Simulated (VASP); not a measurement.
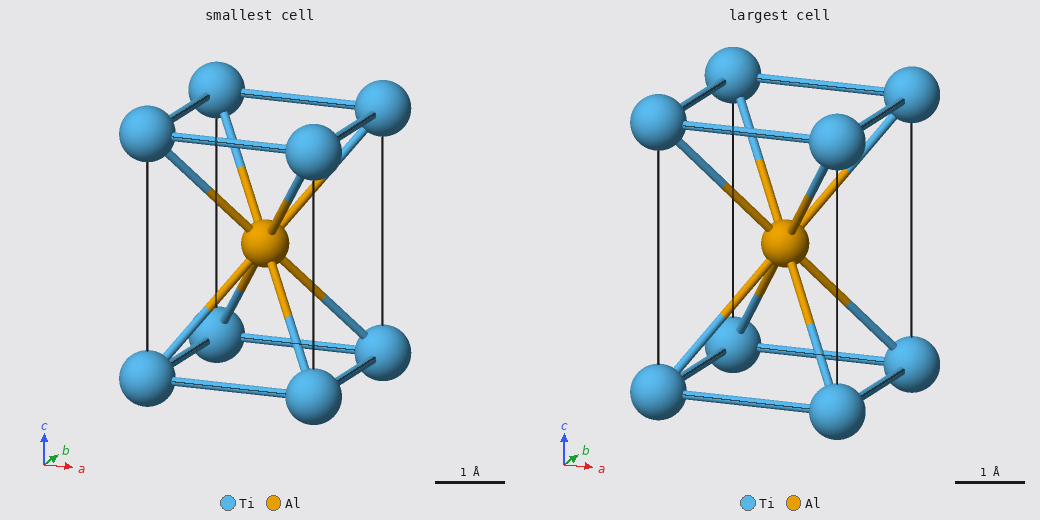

TiAl, CuAu (L1₀) type, space group P4/mmm (No. 123), relaxed (cell and atoms, zero pressure) with four choices of dispersion term on top of RPBE; the smallest and the largest of the relaxed conventional cells are drawn to one scale (sticks follow a distance rule). The start was a structure as deposited in the Crystallography Open Database.

Alike in all runs: VASP 6.6.1; functional RPBE; VASP's PAW PBE potentials, release 64 (Ti_sv, Al); cutoff 600 eV; k mesh 9 × 9 × 7 on the run's cell of 2 atoms; occupations fermi-dirac, width 0.05 eV; no spin polarisation; no spin-orbit coupling. All runs are metallic.

| level | volume (Å³/atom) | a (Å) | c (Å) |
| --- | --- | --- | --- |
| none | 16.62 | 2.846 | 4.106 |
| D3(BJ) | ? | ? | ? |
| D3 | 15.83 | 2.794 | 4.056 |
| D4 | 15.89 | 2.807 | 4.031 |

Question: Fill in the row of D3(BJ).

Answer: Volume 13.02 Å³/atom; a 2.644 Å; c 3.724 Å. That is the smallest volume of all.

Question: Order the levels by the relaxed volume, smallest first.

Answer: D3(BJ) (13.02 Å³/atom), D3 (15.83 Å³/atom), D4 (15.89 Å³/atom), none (16.62 Å³/atom). Rows within a few tenths of a per cent can't be told apart.

Notes on single rows: D3(BJ): the volume moved by over fifteen percent; D3(BJ): the volume moved by -20 % from the deposited cell, more than functionals usually miss.

Caveat: the potentials were made with another functional, which shifts all volumes alike; pairwise dispersion terms can overbind metals strongly.

Wall times with 2 atoms in the input: RPBE+D3 cell relaxation, 1.8 min; RPBE+D4 cell relaxation, 1.9 min; RPBE cell relaxation, 2.1 min; RPBE+D3(BJ) cell relaxation, 3.9 min. They ran on one MPI rank of AMD EPYC 7R43 (Zen 3). Launch command: `mpirun -np 1 vasp_std > vasp.out`. This isn't a like-for-like benchmark. The hosts were shared with other jobs.
